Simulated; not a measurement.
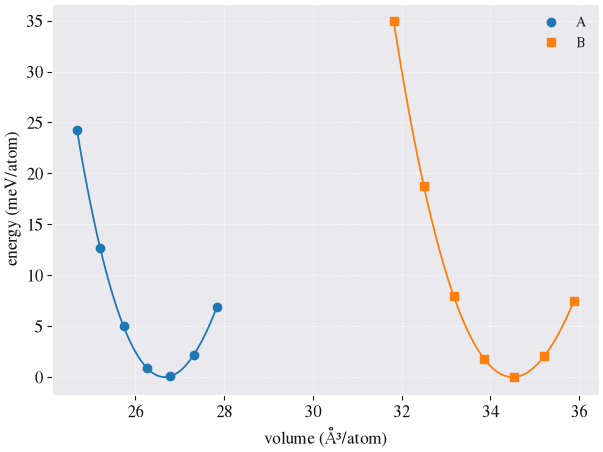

The figure compares two calculations of the energy against volume, each curve from its own zero. The first is for BiTe, space group Fm-3m (No. 225).

The cell holds 2 atoms.

Computed with an electronic-structure code: plane-wave DFT, no spin polarisation; energies at scaled volumes of the given cell, shape and fractions fixed, counted from the fit's minimum, third-order Birch-Murnaghan fit. Level: PBE.

- k mesh: 7×7×7
- occupations: Fermi–Dirac
- smearing width: 0.05 eV
- potentials: built-in PAW
- wave cutoff: 420 eV
- density cutoff: 1680 eV

In the second, Bi is replaced by Mg on all its sites, which gives MgTe in the same structure. The second calculation uses k mesh 8×8×8.

> Which of A and B is the second calculation, and what did the change do?

A. The equilibrium volume falls from 34.50 to 26.67 Å³/atom (−23 %) and the bulk modulus hardly changes (46.5 and 46.2 GPa).

For BiTe, limits of the calculation: spin-orbit coupling left out, heavy elements.

V0 and the bulk modulus come from third-order Birch–Murnaghan fits.

Cost: of two timed runs behind this (PBE equation of state; inputs of 2 atoms), the shorter needed 3.7 s of wall time and the longer 10 s, on 1 to 2 threads of Intel Xeon 6975P-C (Granite Rapids) or Intel Xeon at 2.3 GHz. The hosts were shared, and the program was a development build.
